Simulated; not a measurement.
## Single-point calculation, with input and output: WS2 (part 1 of 2)

- system: WS2 (P6₃/mmc, 6 atoms in the cell)
- method: DFT LDA, scalar-relativistic, plane waves, PAW, spin-polarised

The structure derives from an entry of the Crystallography Open Database. It belongs to a series of runs on one base structure; here: random orbitals: random, high filling. Figures and captions count atoms from 1; the log counts them from 0 in places.

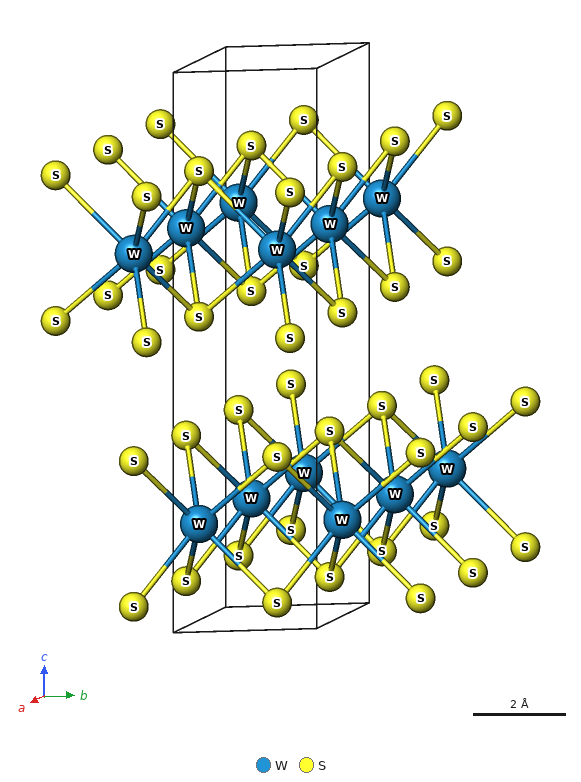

The input geometry (ball-and-stick view of the cell of the calculation, repeated 3 × 2 × 1, seen slightly off an axis; bonded neighbours outside the cell are drawn too). Near neighbours in the crystal (not all of them lie inside the picture): W has 6 S at 2.45 Å; S has 3 W at 2.45 Å.

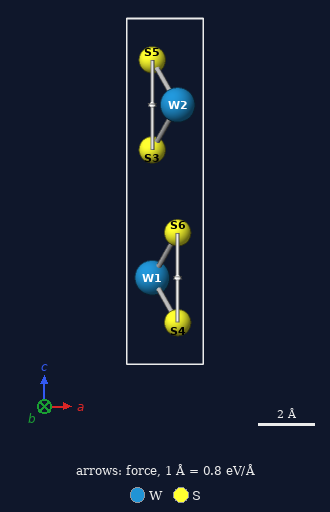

Forces on the atoms as white arrows (ball-and-stick view of the cell of the calculation, along the b axis; atoms are numbered from 1 in the order of the input). The largest act on all 4 S atoms (1.48 eV/Å). The geometry is not a stationary point of this energy.

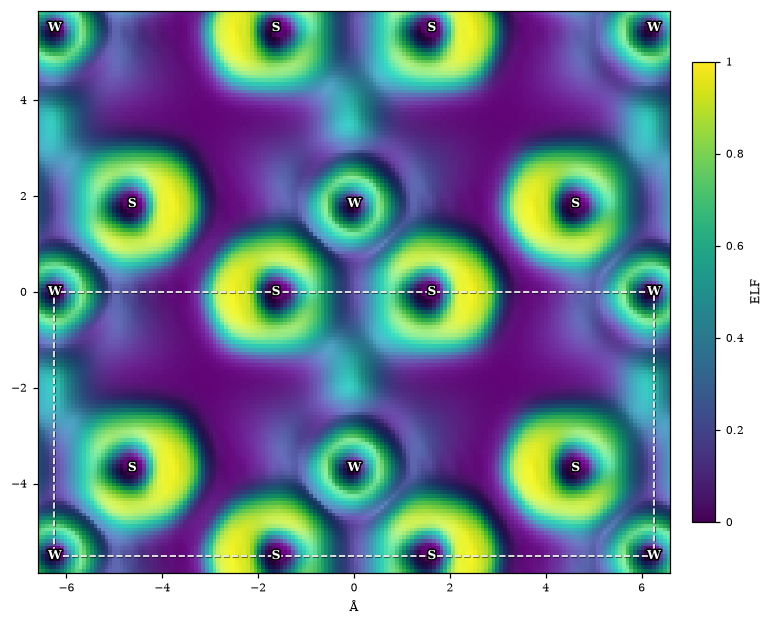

Electron localisation function on the (110) plane of the conventional cell. The section cuts through W and S sites. W–S (2.45 Å): the ELF is about 0.50 at the midpoint. The ELF has a maximum of about 0.55 in the space between the atoms. The strong features right at W lie inside the PAW spheres (semicore, d or f shells) and say nothing about bonding. The plotted fields are those of the smooth pseudo-waves, so they aren't physical inside the PAW spheres.

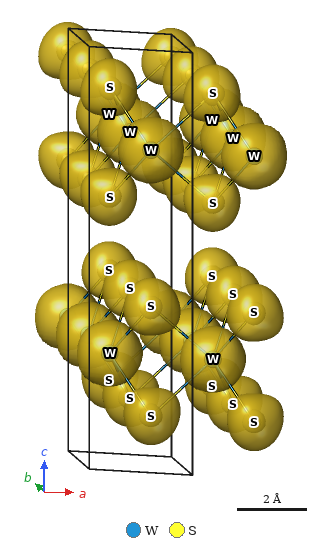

Isosurface of the valence pseudo-density at 0.8 e/Å³ (yellow), seen slightly off an axis. Sticks mark near contacts. The outline is the cell set on symmetry axes. At this value the density breaks into separate islands; it holds about 55 % of the electrons treated as valence (semicore included). It is pinched off along the W–S (2.45 Å) contacts. On the grid the lowest density along these lines, outside the cores, is 0.58 e/Å³ (W–S, 2.45 Å).

The input and output of the run follow.

## Input file
```yaml
crystal:
  lattice:
    - [3.17999949, 0.0, 0.0]
    - [-1.58999974, 2.75396034, 0.0]
    - [0.0, 0.0, 12.49999932]
  atoms:
    - { symbol: W, position: [0.3333333333, 0.6666666667, 0.25], spin: 2.0 }
    - { symbol: W, position: [0.6666666667, 0.3333333333, 0.75], spin: -2.0 }
    - { symbol: S, position: [0.3333333333, 0.6666666667, 0.62] }
    - { symbol: S, position: [0.6666666667, 0.3333333333, 0.12] }
    - { symbol: S, position: [0.3333333333, 0.6666666667, 0.88] }
    - { symbol: S, position: [0.6666666667, 0.3333333333, 0.38] }
basis:
  ecutwfc: 420
  ecutrho_ratio: 4
kpoints:
  mp_grid: { grid: [7, 7, 2] }
hamiltonian:
  xc: lda
  hubbard:
    sites:
      - { site: 0, l: d, u_eff: 0.0, starting_ns: [{ spin: up, occupation_matrix: s0up }, { spin: down, occupation_matrix: s0down }] }
      - { site: 1, l: d, u_eff: 0.0, starting_ns: [{ spin: up, occupation_matrix: s1up }, { spin: down, occupation_matrix: s1down }] }
    occupation_matrices:
      s0up:
        matrix:
          - [0.69565, -0.3298, 0.16959, -0.19877, -0.09125]
          - [-0.3298, 0.18112, -0.09178, 0.09025, 0.04209]
          - [0.16959, -0.09178, 0.64081, 0.38612, 0.13451]
          - [-0.19877, 0.09025, 0.38612, 0.40725, 0.14554]
          - [-0.09125, 0.04209, 0.13451, 0.14554, 0.07518]
      s0down:
        matrix:
          - [0.02, 0.0, 0.0, 0.0, 0.0]
          - [0.0, 0.02, 0.0, 0.0, 0.0]
          - [0.0, 0.0, 0.02, 0.0, 0.0]
          - [0.0, 0.0, 0.0, 0.02, 0.0]
          - [0.0, 0.0, 0.0, 0.0, 0.02]
      s1up:
        matrix:
          - [0.02, 0.0, 0.0, 0.0, 0.0]
          - [0.0, 0.02, 0.0, 0.0, 0.0]
          - [0.0, 0.0, 0.02, 0.0, 0.0]
          - [0.0, 0.0, 0.0, 0.02, 0.0]
          - [0.0, 0.0, 0.0, 0.0, 0.02]
      s1down:
        matrix:
          - [0.69565, -0.3298, 0.16959, -0.19877, -0.09125]
          - [-0.3298, 0.18112, -0.09178, 0.09025, 0.04209]
          - [0.16959, -0.09178, 0.64081, 0.38612, 0.13451]
          - [-0.19877, 0.09025, 0.38612, 0.40725, 0.14554]
          - [-0.09125, 0.04209, 0.13451, 0.14554, 0.07518]
    ns_hold: { iters: 12 }
scf:
  occupations: { method: gaussian, width: 0.05 }
  lower_state_search: "off"
  max_iter: 150
output:
  forces: true
  stress: true
  eigenvalues: true
  populations: true
  hubbard: { sites: [{ site: 0, l: d }, { site: 1, l: d }] }
  write_density: true
  write_potential: true
  elf: true
  volumetric_format: npy
magnetization:
  spin_polarized: true
```

Launch command:
```bash
dft run input.yaml --threads 4 --pin off --max-ram 6144MiB --backend cpu --events-out ev --progress --plain --runs-dir out
```

## The program's output
```
Warning: crystal.symmetry: narrowed to the stabiliser of the occupation matrices — unitary ops 12 → 1, anti-unitary 12 → 1; lowered by the specified shells (site 0, l: d), (site 1, l: d); largest admitted image defect 2.2e-16, smallest excluded 4.2e-1 — at a splitting's scale: the group the occupation matrices' own texture admits
W: projections on atomic orbitals take those of the free atom [Kr 4d10 4f14] 5s2 5p6 5d4 6s2, of charge +0.00 (hamiltonian.pseudopotentials.projection_atoms); the dataset's partial waves leave at most 6.5e-5 of an orbital's norm unspanned inside its sphere
S: projections on atomic orbitals take those of the free atom [Ne] 3s2 3p4, of charge +0.00 (hamiltonian.pseudopotentials.projection_atoms); the dataset's partial waves leave at most 1.6e-7 of an orbital's norm unspanned inside its sphere
Engine: dft, aarch64-unknown-linux-gnu
Pseudopotentials: kind: paw
Pseudopotential: W, paw, valence charge 14, recommended cutoff 420 eV (normal), W.paw
Pseudopotential: S, paw, valence charge 6, recommended cutoff 420 eV (normal), S.paw
Functional definition: SPW92
  exchange = slater_x
  correlation = pw_c
Crystal: 6 atoms, lattice volume = 109.470 Å³
Basis set: ecut = 420 eV, 2129 PW (Γ)
Bands: 34, of which v1, the nominal top of the filled ones, is band 26 counted from 1 (25 counted from 0)
Symmetry: 1 space group operations
k-points: 50 of 98 (time reversal used)
Non-local potential: W, projectors of the file, l = 0: 3, l = 1: 2, l = 2: 2, l = 3: 1
Non-local potential: S, projectors of the file, l = 0: 2, l = 1: 2, l = 2: 2
PAW form: soft (Blöchl's): semilocal exchange-correlation on the pseudo side does not see the compensation charge
PAW frozen core: W, regenerated for the run's functional, and the local potential with it (the file was generated under x = pbe(κ = 0.804, μ = 0.2195149727645171), c = pbe(β = 0.06672455060314922))
PAW frozen core: S, regenerated for the run's functional, and the local potential with it (the file was generated under x = pbe(κ = 0.804, μ = 0.2195149727645171), c = pbe(β = 0.06672455060314922))
PAW one-centre angular grid: W, 590 points (default); XC on 64 Gauss nodes
PAW one-centre angular grid: S, 110 points (default); XC on 64 Gauss nodes
Initial density: superposition of atomic densities (chi_scale 0.1, normalization cell)
Starting moments: Σ|m| = 4 μB on 2 of 6 sites
Initial wavefunctions: pseudopotential atomic-orbital guess
Functional: x = slater, c = lda
```

The run behind this (6 atoms in its input) needed 45 s on 4 threads of Arm Neoverse V2, with a peak memory of 0.64 GiB. The host was shared with other jobs. The program was a development build.
